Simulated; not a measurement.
System: CuCl, space group R3m (No. 160), 2 atoms in the cell.

```cif
data_structure
_symmetry_space_group_name_H-M 'R3m:H'
_symmetry_Int_Tables_number 160
_cell_length_a 3.8106
_cell_length_b 3.8106
_cell_length_c 9.1630
_cell_angle_alpha 90.000
_cell_angle_beta 90.000
_cell_angle_gamma 120.000
_cell_volume 115.23
loop_
_atom_site_label
_atom_site_type_symbol
_atom_site_symmetry_multiplicity
_atom_site_Wyckoff_symbol
_atom_site_fract_x
_atom_site_fract_y
_atom_site_fract_z
_atom_site_occupancy
Cu1 Cu 3 a 0.33333 0.66667 0.67797 1
Cl1 Cl 3 a 0.33333 0.66667 0.42236 1
```

Computed with an electronic-structure code: DFT, r2SCAN, PAW with the program's default frozen-core files, scalar-relativistic, no spin polarisation, 10×10×10 k mesh, Fermi-Dirac smearing of 0.03 eV.

Predict the main features of the band structure. The path is Γ–T–H2–H0–L–Γ–S0–S2–F.

The material is gapped. The gap along this path is 0.95 eV and direct: both edges lie at Γ. Two bands meet at the valence-band top at Γ: it is doubly degenerate (spin aside). The next level lies only 0.07 eV lower. The direct gaps are 3.97 eV at L, 0.95 eV at Γ and 4.81 eV at F.

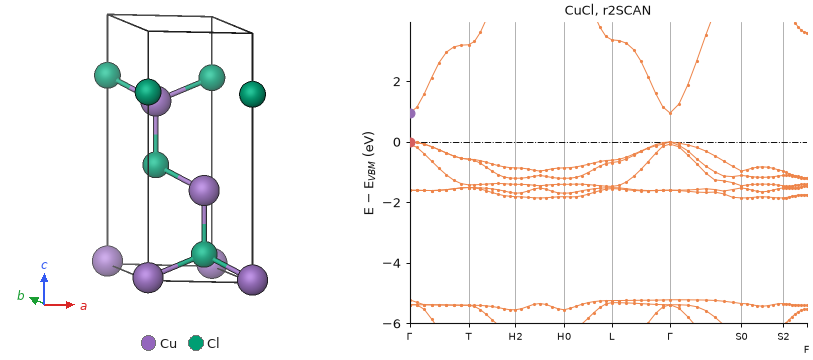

Band structure, beside the structure. Energies are counted from the top of the valence band. The path runs straight from each named point to the next.

Cost: the run behind this (2 atoms in its input) needed 47 s of wall time on one thread (processor not recorded). Launch command: `dft run input.yaml --threads 1 --pin off --max-ram 2048MiB --backend cpu --events-out ev --progress --plain --runs-dir out`. The program was a development build.
